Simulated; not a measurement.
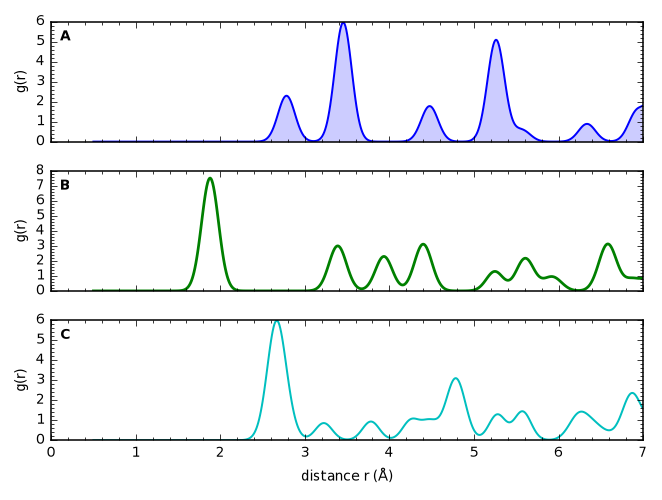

Partial pair correlation functions g(r) computed from the static structure of VO₂, each distance broadened by a Gaussian of σ = 0.10 Å. Basis of the simulation: the geometry relaxed at fixed volume with DFT PBE, scalar-relativistic, plane waves, PAW.

```xyz
6
Lattice="4.4846 0.0000 0.0000 0.0000 4.4846 0.0000 0.0000 0.0000 2.7871" Properties=species:S:1:pos:R:3 pbc="T T T"
V     0.0000    0.0000    0.0000
V     2.2423    2.2423    1.3936
O     1.3348    1.3348    0.0000
O     0.9075    3.5771    1.3936
O     3.1498    3.1498    0.0000
O     3.5771    0.9075    1.3936
```

**The panels are unlabelled. Name the pair for each.**

panel A is V–V (first distance 2.79 Å); panel B is V–O (first distance 1.89 Å); panel C is O–O (first distance 2.57 Å).

**Give the first two coordination shells of each pair (distances closer than 0.12 Å counted as one shell; neighbours averaged over all atoms of the first element).**

```csv
pair,first shell (Å),neighbours in it,second shell (Å),neighbours in the second
V–V,2.79,2 V per V,3.46,8
V–O,1.89,6 O per V,3.37–3.42,8
O–O,2.57–2.79,11 O per O,3.23,2
```

The PBE fixed-volume relaxation behind this (6 atoms in its input) took 86 s (wall time) on one thread of Intel Xeon Platinum 8488C (Sapphire Rapids). Launch command: `dft run input.yaml --threads 1 --pin off --max-ram 2560MiB --backend cpu --events-out ev --progress --plain --runs-dir out`. The host was shared with other jobs. The program was a development build.
